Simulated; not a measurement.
Given this structure:

```cif
data_structure
_symmetry_space_group_name_H-M 'P 1'
_symmetry_Int_Tables_number 1
_cell_length_a 6.1985
_cell_length_b 6.1985
_cell_length_c 6.1985
_cell_angle_alpha 90.000
_cell_angle_beta 90.000
_cell_angle_gamma 90.000
_cell_volume 238.16
loop_
_atom_site_label
_atom_site_type_symbol
_atom_site_fract_x
_atom_site_fract_y
_atom_site_fract_z
_atom_site_occupancy
Ga1 Ga 0.00000 0.00000 0.00000 1
Sb1 Sb 0.25000 0.25000 0.25000 1
Ga2 Ga 0.00000 0.50000 0.50000 1
Sb2 Sb 0.25000 0.75000 0.75000 1
Ga3 Ga 0.50000 0.00000 0.50000 1
Sb3 Sb 0.75000 0.25000 0.75000 1
Ga4 Ga 0.50000 0.50000 0.00000 1
Sb4 Sb 0.75000 0.75000 0.25000 1
```

**Interpret the file: composition, symmetry and coordination.**

The solid is GaSb. The atoms follow space group F-43m (No. 216); the Bravais lattice is face-centred cubic. Prototype: zinc blende (sphalerite type). In the cell are 4 Ga, 4 Sb, which makes 4 formula units. The coordination shell of Ga holds four Sb in a tetrahedral arrangement at 2.68 Å. Sb is linked to four Ga in a tetrahedral arrangement at 2.68 Å. The bonds build a three-dimensional framework.

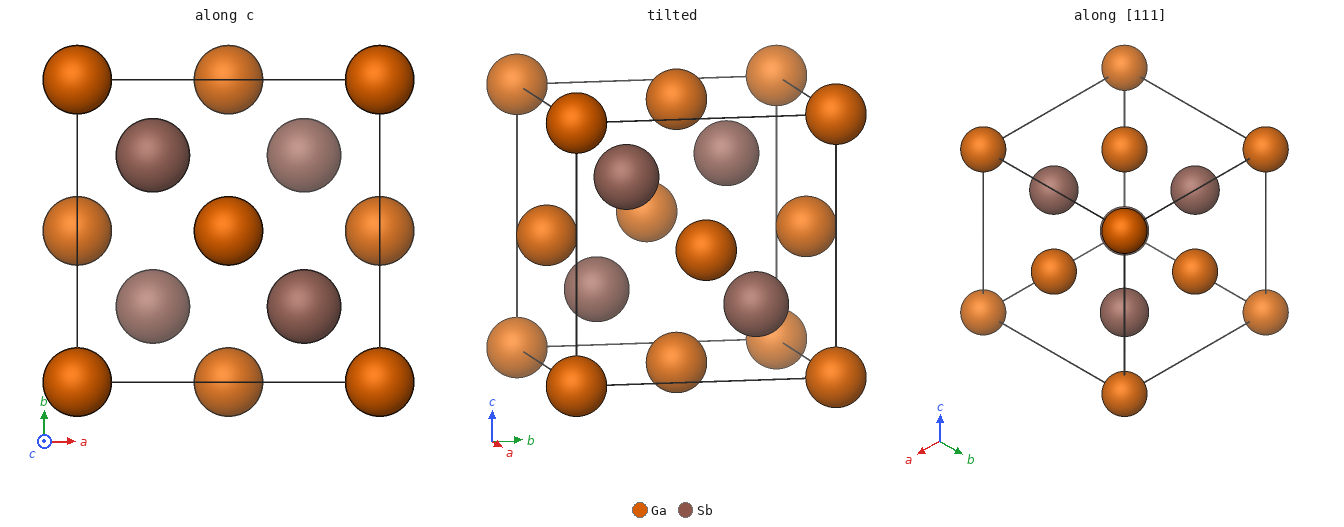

Figure: spheres-only view along the c axis, slightly off an axis and along [111]. The frame is the conventional unit cell; atoms at its boundary are shown with their periodic copies. Colours: gallium orange, antimony brown.

The structure comes from a structure as deposited in the Crystallography Open Database. The cell was then strained or its atoms displaced on purpose. The program was used for an electronic-structure calculation on it.

Run time: the run behind this (2 atoms in its input) took 8.9 s (wall time) on one thread of Arm Neoverse V2, with a peak memory of 0.43 GiB. Launch command: `dft run input.yaml --threads 1 --pin off --max-ram 2048MiB --backend cpu --events-out ev --progress --plain --runs-dir out`. The host was shared, so the time is rough. The program was a development build.
